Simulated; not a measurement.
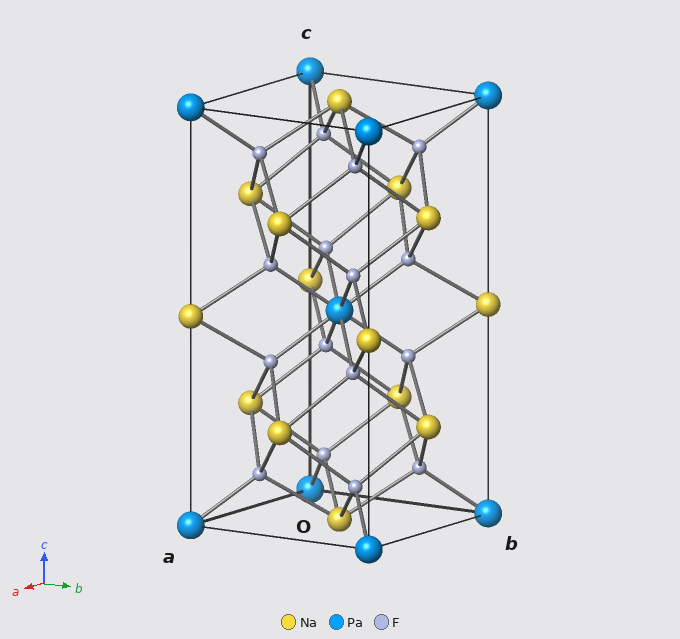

Crystal: Na3PaF8, coordinates from a relaxation at fixed volume with the program, DFT PBE, scalar-relativistic, plane waves, PAW. One unit cell is drawn above. All values are computed from the atomic coordinates in the standard setting (tolerance 0.002 Å).

```
Na Pa F
1.0
     5.54380    0.00000    0.00000
     0.00000    5.54380    0.00000
     0.00000    0.00000   11.04307
Na Pa F
6 2 16
Direct
  0.00000 0.50000 0.25000
  0.50000 0.00000 0.25000
  0.50000 0.50000 0.00000
  0.50000 0.00000 0.75000
  0.00000 0.50000 0.75000
  0.00000 0.00000 0.50000
  0.00000 0.00000 0.00000
  0.50000 0.50000 0.50000
  0.23146 0.23146 0.11627
  0.76854 0.23146 0.11627
  0.76854 0.76854 0.11627
  0.23146 0.76854 0.11627
  0.73146 0.26854 0.38373
  0.26854 0.26854 0.38373
  0.26854 0.73146 0.38373
  0.73146 0.73146 0.38373
  0.73146 0.73146 0.61627
  0.26854 0.73146 0.61627
  0.26854 0.26854 0.61627
  0.73146 0.26854 0.61627
  0.23146 0.76854 0.88373
  0.76854 0.76854 0.88373
  0.76854 0.23146 0.88373
  0.23146 0.23146 0.88373
```

**What is its point group?**

4/mmm (D4h), order 16, tetragonal system: one fourfold axis, four twofold axes, five mirror planes, an inversion centre.

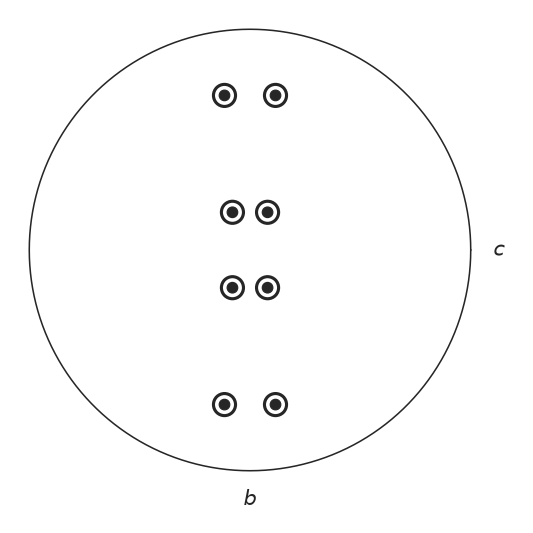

Stereographic projection: filled dots lie in the upper hemisphere, open rings in the lower. The poles are one general form. The a axis points at the viewer.

**What does this class allow?**

Class 4/mmm is centrosymmetric, so neither piezoelectric nor pyroelectric; it is not chiral. Its Laue class is 4/mmm.

Time and hardware: the PBE fixed-volume relaxation behind this (12 atoms in its input) took 15 s on 8 threads (processor not recorded). The program was a development build.
